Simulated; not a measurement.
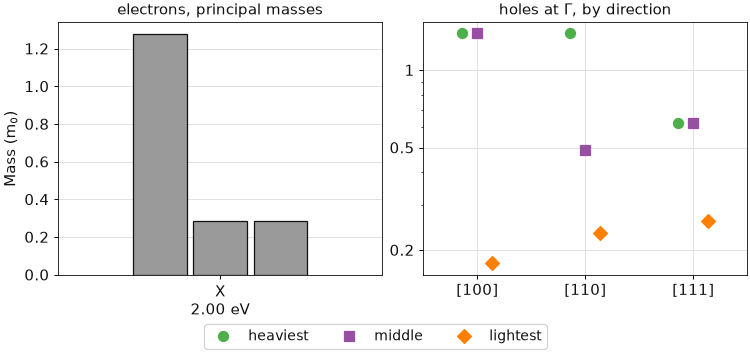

Effective masses at the band extrema of rocksalt BaTe, space group Fm-3m, 2 atoms in the primitive cell, in a cell relaxed beforehand (cubic a = 7.062 Å), in units of the free-electron mass, from finite differences of the levels. Left, the three principal masses of each conduction valley, with its energy above the valence top; right, the masses of the bands that meet at the valence top.

r2SCAN, built-in PAW set, no spin polarisation, no spin-orbit coupling, 6×6×6 k mesh, 500 eV cutoff, fixed occupations.

What are the masses of the lowest valley?

It lies at X, 2.00 eV above the valence top, with one mass of 1.28 and two of 0.283. Its 3 equivalent valleys give a density-of-states mass N^(2/3) (m1 m2 m3)^(1/3) = 0.973, and averaged over them a conductivity mass 3/(1/m1 + 1/m2 + 1/m3) = 0.382.

How do the hole masses depend on direction?

Along [100] 1.39, 1.39 and 0.178; along [110] 1.39, 0.487 and 0.233; along [111] 0.622, 0.622 and 0.26.

Spin-orbit coupling is left out, which matters for Ba and Te. The PAW data sets were made with another functional. LDA, GGA and most meta-GGA functionals understate gaps. Without spin-orbit coupling the bands that meet at the top aren't the heavy and light holes of experiment. An understated gap makes light masses too light.

Timing: the run behind this (2 atoms in its input) took 8.2 s of wall time on one thread of Arm Neoverse V1, with a peak memory of 0.51 GiB. The command was `dft run input.yaml --threads 1 --pin off --max-ram 3072MiB --backend cpu --events-out ev --progress --plain --runs-dir out`. The host was shared, so the time is rough. The program was a development build.
